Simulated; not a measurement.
BAs: single-point calculation

The run: single-point calculation of BAs (F-43m, 2 atoms in the cell). Method and program: DFT PBE, scalar-relativistic, plane waves, PAW, no spin polarisation.

The structure derives from an entry of the Crystallography Open Database. Figures and captions count atoms from 1; the log counts them from 0 in places.

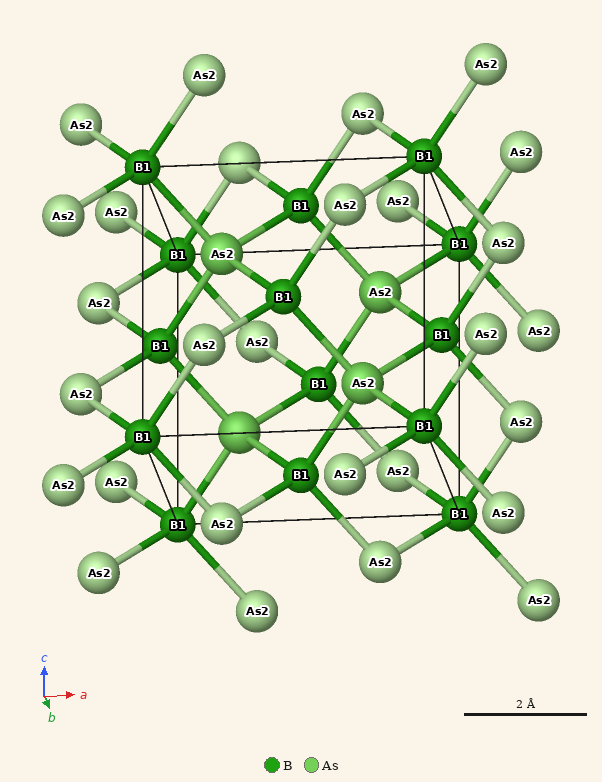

The input geometry (ball-and-stick view of the cell 4 times as large as that of the calculation, set on its symmetry axes, seen at an oblique angle; neighbours outside the cell are drawn fainter; atoms are numbered from 1 in the order of the input). Near neighbours in the crystal (not all of them lie inside the picture): B has 4 As at 2.03 Å; As has 4 B at 2.03 Å.

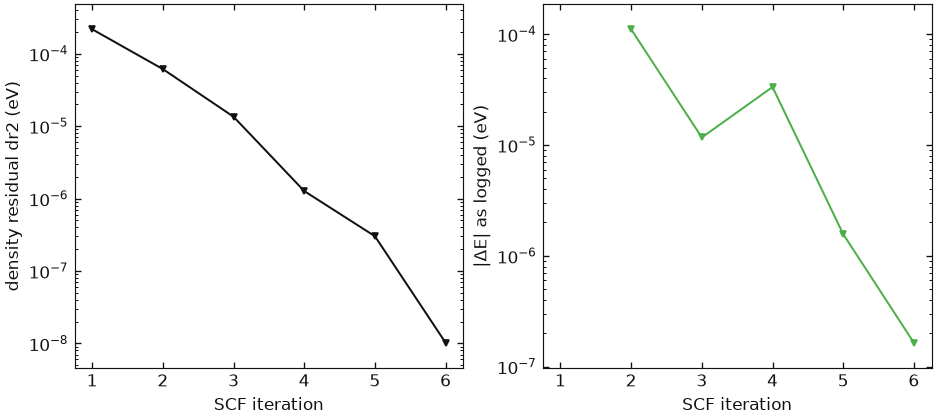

Convergence of the self-consistent field: density residual dr2 and size of the energy change against the SCF iteration. The residual falls at every step.

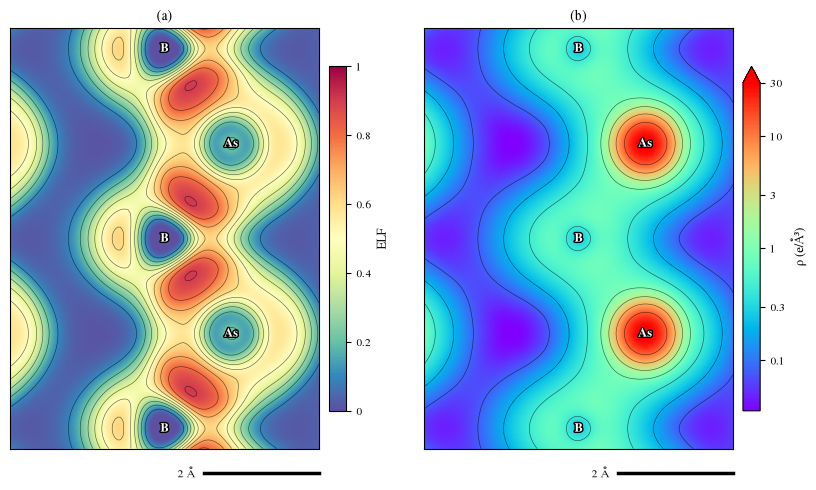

(a) ELF; (b) valence pseudo-density on the (101) plane of the conventional cell. Atoms in the plane: B and As. Away from the nuclei the density in this plane falls to 0.04 e/Å³ at its lowest. In a PAW calculation such maps are meaningful between the atoms, not at the nuclei.

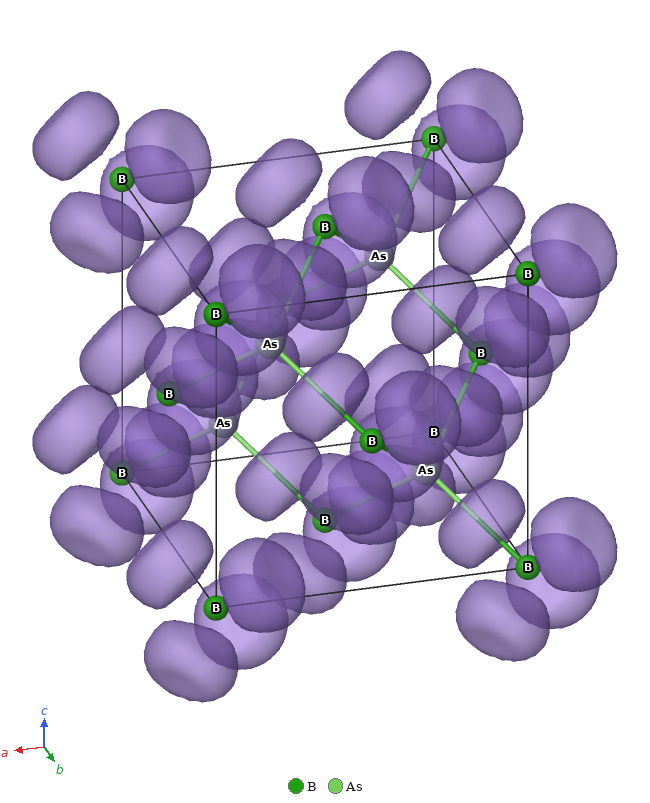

Isosurface of the ELF at 0.65 (purple), seen at an oblique angle. Only the valence region is drawn (cores and ρ < 0.01 e/Å³ removed). Sticks mark near contacts. The outline is the cell set on symmetry axes. Values along some short contacts: B–As (2.03 Å): the ELF peaks at about 0.90 between the atoms, as expected for localised, shared-pair bonding.

These pictures come from the run below.

## Input
```yaml
crystal:
  lattice:
    - [0.0, 2.3397414207, 2.3397414207]
    - [2.3397414207, 0.0, 2.3397414207]
    - [2.3397414207, 2.3397414207, 0.0]
  atoms:
    - { symbol: B, position: [0.0, 0.0, 0.0] }
    - { symbol: As, position: [0.25, 0.25, 0.25] }
basis:
  ecutwfc: 420
  fft_grid_basis: typed
kpoints:
  mp_grid: { grid: [12, 12, 12] }
hamiltonian:
  xc: pbe
scf:
  occupations: { method: gaussian, width: 0.05 }
output:
  forces: true
  stress: true
  eigenvalues: true
  bader: true
  write_density: true
  volumetric_format: npy
  elf: true
```

Launch command:
```bash
dft run input.yaml --threads 1 --pin off --max-ram 2560MiB --backend cpu --events-out ev --progress --plain --runs-dir out
```

## Log
```
Engine: dft, aarch64-unknown-linux-gnu
Pseudopotentials: kind: paw
Pseudopotential: B, paw, valence charge 3, recommended cutoff 420 eV (normal), B.paw
Pseudopotential: As, paw, valence charge 15, recommended cutoff 420 eV (normal), As.paw
Functional definition: PBE
  parameter kappa = 0.804
  parameter beta = 0.06672455060314922
  exchange = pbe_x(kappa = kappa, mu = beta*pi^2/3)
  correlation = pbe_c(beta = beta)
Crystal: 2 atoms, lattice volume = 25.617 Å³
Basis set: ecut = 420 eV, 531 PW (Γ), exchange–correlation on 48×48×48 points (8 copies of the dense FFT grid, shifted against one another)
Bands: 13, of which v1, the nominal top of the filled ones, is band 9 counted from 1 (8 counted from 0)
Symmetry: 24 space group operations
Space group: F-43m (ITA 216), of the structure as read, at distance tolerance 2.9e-5 Å
k-points: 72 of 1728 (time reversal used)
Non-local potential: B, projectors of the file, l = 0: 2, l = 1: 2, l = 2: 1
Non-local potential: As, projectors of the file, l = 0: 2, l = 1: 2, l = 2: 3, l = 3: 1
PAW form: soft (Blöchl's): semilocal exchange-correlation on the pseudo side does not see the compensation charge
PAW one-centre angular grid: B, 110 points (default); XC on 64 Gauss nodes
PAW one-centre angular grid: As, 590 points (default); XC on 64 Gauss nodes
Initial density: superposition of atomic densities (neutral atoms: chi_scale 0, normalization atom), corrected by the library's trained network
Initial wavefunctions: pseudopotential atomic-orbital guess
Functional: x = pbe(κ = 0.804, μ = 0.2195149727645171), c = pbe(β = 0.06672455060314922)
SCF iter   1: F=—  HF=-5012.023729 eV  |F-HF|=—  |Δ(HF+E_count)|=         —  Δρ=1.03e-3  dr2=2.18e-4  ethr=1.77e-3  ⟨swp⟩=5.4  Hψ=5445  notcnv=0
preconditioner: auto → none  [insulator: Δε(μ)=1.127 eV  Ē_g=12.914 eV  σ=0.050 eV  W_gap=1.00  n_scr=8 (ndim 8)  ℏωp=20.8 eV  f_vac=0.000  D(μ)=0.00/eV (n_scr^D=0)  ε∞_Penn≈3.6]
SCF iter   2: F=—  HF=-5012.023840 eV  |F-HF|=—  |Δ(HF+E_count)|=   1.11e-4  Δρ=5.94e-4  dr2=6.14e-5  ethr=1.21e-6  ⟨swp⟩=2.2  Hψ=2140  notcnv=0
SCF iter   3: F=—  HF=-5012.023852 eV  |F-HF|=—  |Δ(HF+E_count)|=   1.17e-5  Δρ=3.32e-4  dr2=1.35e-5  ethr=3.41e-7  ⟨swp⟩=2.0  Hψ=1572  notcnv=0
SCF iter   4: F=—  HF=-5012.023885 eV  |F-HF|=—  |Δ(HF+E_count)|=   3.34e-5  Δρ=6.66e-5  dr2=1.27e-6  ethr=7.48e-8  ⟨swp⟩=2.0  Hψ=1584  notcnv=0
SCF iter   5: F=—  HF=-5012.023883 eV  |F-HF|=—  |Δ(HF+E_count)|=   1.57e-6  Δρ=3.05e-5  dr2=3.02e-7  ethr=7.05e-9  ⟨swp⟩=2.0  Hψ=1579  notcnv=0
SCF iter   6: F=-5012.023883 eV  HF=-5012.023883 eV  |F-HF|=1.75e-8  |Δ(HF+E_count)|=   1.64e-7  Δρ=7.83e-6  dr2=1.02e-8  ethr=5.56e-10  ⟨swp⟩=5.0  Hψ=4403  notcnv=0
SCF 1 converged in 6 iterations: F = -5012.023883 eV  dr2 = 1.02e-8
  greatest PAW one-centre occupation: 0.999 electrons in one spin orbital (limit 2), on the As atom at site 1 (counted from 0), in its partial waves of l = 2
SCF converged after 6 iterations
Free energy (F): -5012.023883 eV
Harris-Foulkes:  -5012.023883 eV  (|F-HF|=1.75e-8)
Internal energy: -5012.023883 eV  (E = F + TS)
E sigma→0 (E₀):  -5012.023883 eV
Fermi energy:    12.703128 eV
--- Per-component energies (eV) ---
  E_band       = -195.013142
  E_kinetic    = 154.893375
  E_local      = -1639.228173  (includes V_loc(G=0)·N_el)
  E_nonlocal   = -657.661006
  E_hartree    = 919.504298
  E_xc         = -112.458612
  E_vxc        = -119.015727  (∫ρ·V_xc dr)
  E_paw        = -1915.334824  (= ΣΔE_a)
  E_vpaw       = 226.994632  (= ΣTr[D̂ρ^β])
  E_aug_tail   = 0.000004  (compensation charges beyond the density's cutoff)
  E_ewald      = -1761.738944
  E_smearing   = -0.000000  (= −TS)
  E_closure    = -0.000000  (closes the sum)
  Σ components = -5012.023883   (vs F -5012.023883, Δ=0.00e0)
--- Forces (eV/Å), atoms counted from 1 ---
  atom   1  B      0.00000000    -0.00000000     0.00000000
  atom   2  As     0.00000000    -0.00000000     0.00000000
  max |Σ_I F_I| component: 4.49e-16 eV/Å
--- Stress (GPa, compression-positive) ---
       12.765364       0.000000      -0.000000
        0.000000      12.765364       0.000000
       -0.000000       0.000000      12.765364
  P = ⅓ Tr σ = 12.7654 GPa (127.654 kbar)
--- Band table (eV; the first three rows and the last of 72) ---
  k-point 0: bands = ["-23.7592", "-23.7592", "-23.7592", "-23.7311", "-23.7311", "-3.8421", "12.1413", "12.1413", "12.1413", "15.5031", "15.5031", "15.5031", "17.6142"]
  k-point 1: bands = ["-23.7589", "-23.7585", "-23.7585", "-23.7310", "-23.7310", "-3.7213", "11.0746", "11.9067", "11.9067", "15.7385", "15.8112", "15.8112", "18.1492"]
  k-point 2: bands = ["-23.7581", "-23.7567", "-23.7567", "-23.7308", "-23.7308", "-3.3624", "9.0791", "11.4145", "11.4145", "15.7240", "16.4442", "16.4442", "19.3531"]
  k-point 71: bands = ["-23.7547", "-23.7500", "-23.7392", "-23.7346", "-23.7272", "0.8608", "3.8018", "6.2730", "6.5820", "17.4198", "18.4313", "19.0953", "19.5776"]
--- Bader charges: 2 sites ---
  site symbol  charge [e]  shift [e]
     0      B      0.1327     0.0178
     1     As     -0.1327     0.0178
  estimated error of the sums over rays = 3.5e-4 e
```

## Key numbers

| quantity | value |
| --- | --- |
| outcome | converged |
| space group (tolerance 0.01 Å) | F-43m (216) |
| electrons treated | 18 |
| free energy | −5012.0239 eV |
| Fermi energy | 12.703 eV |
| gap on the k-point mesh | 1.13 eV |
| pressure | 12.77 GPa |
| largest force (length of the vector) | under 0.001 eV/Å |
| hardware | 1 thread of Arm Neoverse V2, 128 GiB of memory available, shared host |
| wall time | 19 s |
| peak memory | 0.37 GiB |

## Remarks

The cell is under a pressure of 12.8 GPa at this level, so it is not at its volume of zero pressure.
